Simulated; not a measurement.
```yaml
crystal:
  lattice:
    - [2.72937, 0.00000, 0.00000]
    - [0.00000, 2.72937, 0.00000]
    - [0.00000, 0.00000, 2.72937]
  atoms:
    - { symbol: Zn, position: [0.50000, 0.50000, 0.50000] }
    - { symbol: Ni, position: [0.00000, 0.00000, 0.00000] }
```

Space group Pm-3m; computed pressure about 30 GPa in this cell; spin-polarised.

The calculation used an electronic-structure code, Kohn-Sham DFT of a periodic cell, r2SCAN, built-in PAW.

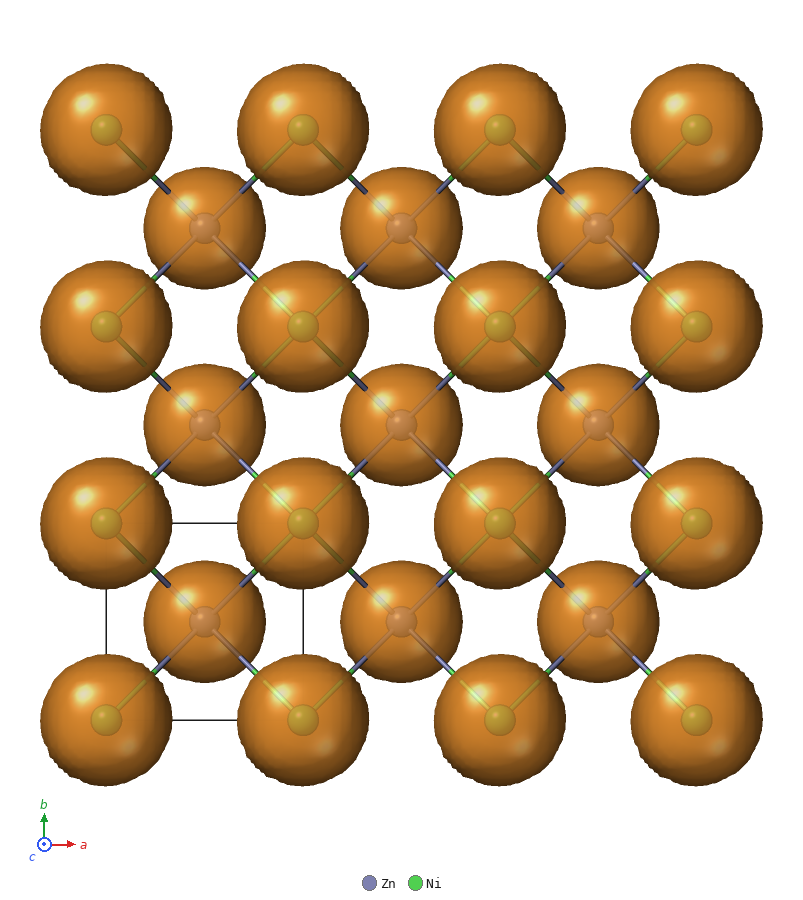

ZnNi. Isosurface of the valence charge density (pseudo) at 0.6 e/Å³ (orange), seen along the c axis. Sticks mark near contacts.

In a PAW calculation such maps are meaningful between the atoms, not at the nuclei.

**How is the density connected at this value?**

At this value the density breaks into separate islands; it holds about 85 % of the electrons treated as valence (semicore included). It bridges none of the near contacts. It is pinched off along the sampled Zn–Ni (2.36 Å) contacts. On the grid the lowest density along these lines, outside the cores, is 0.37 e/Å³ (Zn–Ni, 2.36 Å).

**Metal or insulator at this level of theory?**

It has no gap at the Fermi level in this calculation.

The r2SCAN cell relaxation behind this (2 atoms in its input) needed 31 s of wall time on 2 threads of Arm Neoverse V2, with a peak memory of 0.4 GiB. Command: `dft run input.yaml --threads 2 --pin off --max-ram 5632MiB --backend cpu --events-out ev --progress --plain --runs-dir out`. The host was shared with other jobs. The program was a development build.
